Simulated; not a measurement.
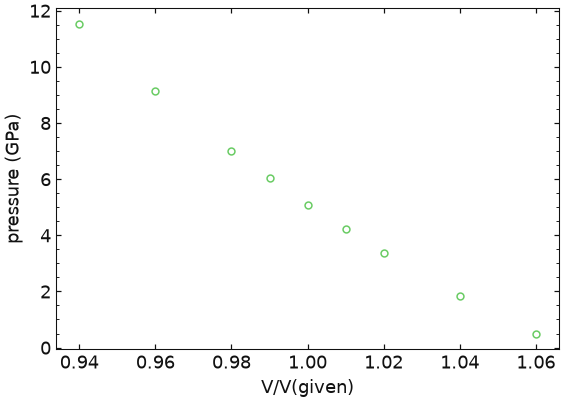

The figure shows the pressure against V/V(given).

Method: periodic Kohn-Sham DFT of a crystal at fixed atoms, scaled to the stated factor times the given cell; pressure positive in compression. Level: PBEsol.

For which of these solids was it computed?
A. Sb, Fm-3m (No. 225), 24.5 Å³/atom
B. RbH, Fm-3m (No. 225), 27.5 Å³/atom
C. CdTe, P6_3mc (No. 186), 35.3 Å³/atom

Answer. A, Sb: pressure from 0.5 GPa to 11.5 GPa. The others give: CdTe, pressure from −3.020 GPa to 0.322 GPa; RbH, pressure from −1.133 GPa to −0.177 GPa.

For CdTe, limits of the calculation: field gradient without spin-orbit coupling on heavy atoms; no spin-orbit coupling on heavy atoms; the atomic fractions, and in a volume scan the shape, are frozen while scaling, which makes layered, chain and framework solids too stiff.

For RbH, limits of the calculation: the volumes run don't bracket the minimum of the energy, so any equilibrium value is extrapolated.

For Sb, limits of the calculation: PAW files made with PBE; no spin-orbit coupling on heavy atoms; the volumes run don't bracket the minimum of the energy, so any equilibrium value is extrapolated.

Timing: 17 timed runs behind this took 2.4 to 8.1 s of wall time each (median 3 s), on one thread of various AMD EPYC, Arm Neoverse and Intel Xeon processors. Launch command of the longest: `dft run input.yaml --threads 1 --pin off --max-ram 3072MiB --backend cpu --events-out ev --progress --plain --runs-dir out`. The hosts were shared with other jobs. The program was a development build.
